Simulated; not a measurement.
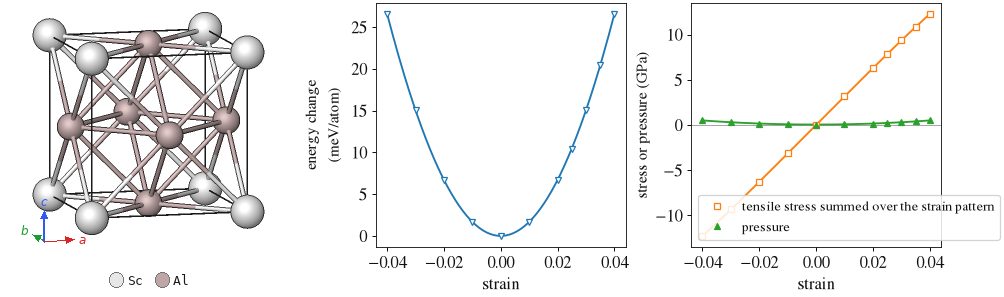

The figure shows the energy change, tensile stress summed over the strain pattern and pressure against strain for ScAl₃, space group Pm-3m (No. 221). The cell is drawn beside the plot.

Structure:
```xyz
4
Lattice="4.0855 0.0000 0.0000 0.0000 4.0855 0.0000 0.0000 0.0000 4.0855" Properties=species:S:1:pos:R:3 pbc="T T T"
Sc    0.0000    0.0000    0.0000
Al    2.0428    0.0000    2.0428
Al    0.0000    2.0428    2.0428
Al    2.0428    2.0428    0.0000
```

How it was computed, with an electronic-structure code: homogeneous strain of a crystal along one Voigt pattern with engineering shear, fractional coordinates fixed, by plane-wave density functional theory with PAW datasets, free energies less that of the undisturbed cell, pressure positive in compression; scalar-relativistic. Level: r2SCAN, no spin polarisation.

wave cutoff 500 eV; k mesh 12×12×12; occupations Gaussian; smearing width 0.15 eV; k shift (0, 0, 0) (mesh steps); start relaxed; strain pattern (1, -1, 0, 0, 0, 0) (xx yy zz yz xz xy with engineering shear).

The points at strain −0.03, −0.01, 0.02 and 0.04 follow from computed ones by symmetry.

Question: Is the given structure stable along this path?

Answer: Yes: the energy rises on both sides of the starting structure, which is therefore a minimum along this path.

Question: How does the tensile stress summed over the strain pattern vary with strain?

Answer: It rises from −12.3 GPa at strain −0.040 to 12.3 GPa at 0.040, and changes sign near 0.000.

The computed values:

| strain | energy change (meV/atom) | tensile stress summed over the strain pattern (GPa) | pressure (GPa) |
| --- | --- | --- | --- |
| −0.040 | 26.55 | −12.3 | 0.502 |
| −0.030 | 15.03 | −9.3 | 0.301 |
| −0.020 | 6.70 | −6.3 | 0.157 |
| −0.010 | 1.68 | −3.2 | 0.072 |
| 0.000 | 0.00 | 0.0 | 0.044 |
| 0.010 | 1.68 | 3.2 | 0.072 |
| 0.020 | 6.70 | 6.3 | 0.157 |
| 0.025 | 10.46 | 7.8 | 0.221 |
| 0.030 | 15.03 | 9.3 | 0.301 |
| 0.035 | 20.40 | 10.8 | 0.394 |
| 0.040 | 26.55 | 12.3 | 0.502 |

Cost: 7 of the runs behind this (r2SCAN single point; inputs of 4 atoms) took 28 to 90 s of wall time each (median 76 s), on one thread of Intel Xeon at 2.5 GHz (Skylake/Cascade Lake). Launch command: `dft run input.yaml --threads 1 --pin off --max-ram 2560MiB --backend cpu --events-out ev --progress --plain --runs-dir out`. The hosts were shared, so the times are rough. The program was a development build.
